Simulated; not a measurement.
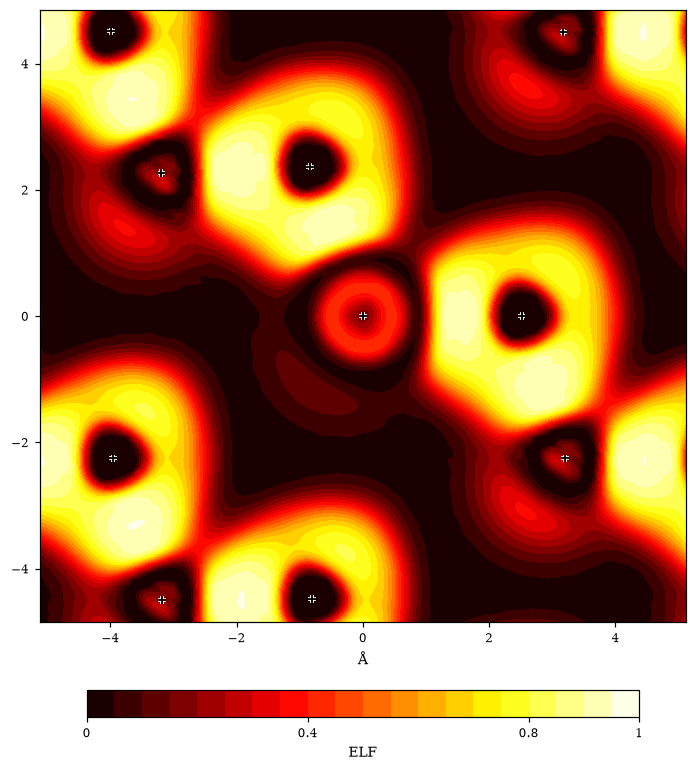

The electron localisation function on a plane through atoms (crosses mark nuclei in the plane).

Theory: DFT PBE, scalar-relativistic, plane waves, PAW.

Candidates:
A. HRh16S (slab), a = 5.42 Å, b = 5.42 Å, c = 25.34 Å, α = 90.00°, β = 90.00°, γ = 90.00°. Relaxed with some atoms or directions held in place (force components of up to 0.6 eV/Å remain); computed without spin polarisation.
B. MgAl15P16 (cell with a defect), a = 9.54 Å, b = 9.54 Å, c = 9.54 Å, α = 109.47°, β = 109.47°, γ = 109.47°. Spin-polarised.
C. Rh (slab), a = 5.42 Å, b = 5.42 Å, c = 22.74 Å, α = 90.00°, β = 90.00°, γ = 90.00°. Relaxed with some atoms or directions held in place (force components of up to 0.5 eV/Å remain); computed without spin polarisation.

> Which candidate gave the map?

Candidate B: MgAl15P16 on the (100) plane of the calculation cell, which holds Mg, Al and P. Al–P (2.36 Å): the ELF peaks at about 0.95 between the atoms. Mg–P (2.51 Å): the ELF peaks at about 0.95 in the valence shell of P, 1.1 Å from its nucleus, and is about 0.85 at the midpoint.

Run times: 3 timed runs behind this (PBE relaxation; inputs of 16 to 32 atoms) needed 68 s to 19 min of wall time each, on 4 threads of Intel Xeon Platinum 8259CL (Skylake/Cascade Lake) or Intel Xeon Platinum 8488C (Sapphire Rapids). The hosts were shared, and the program was a development build.
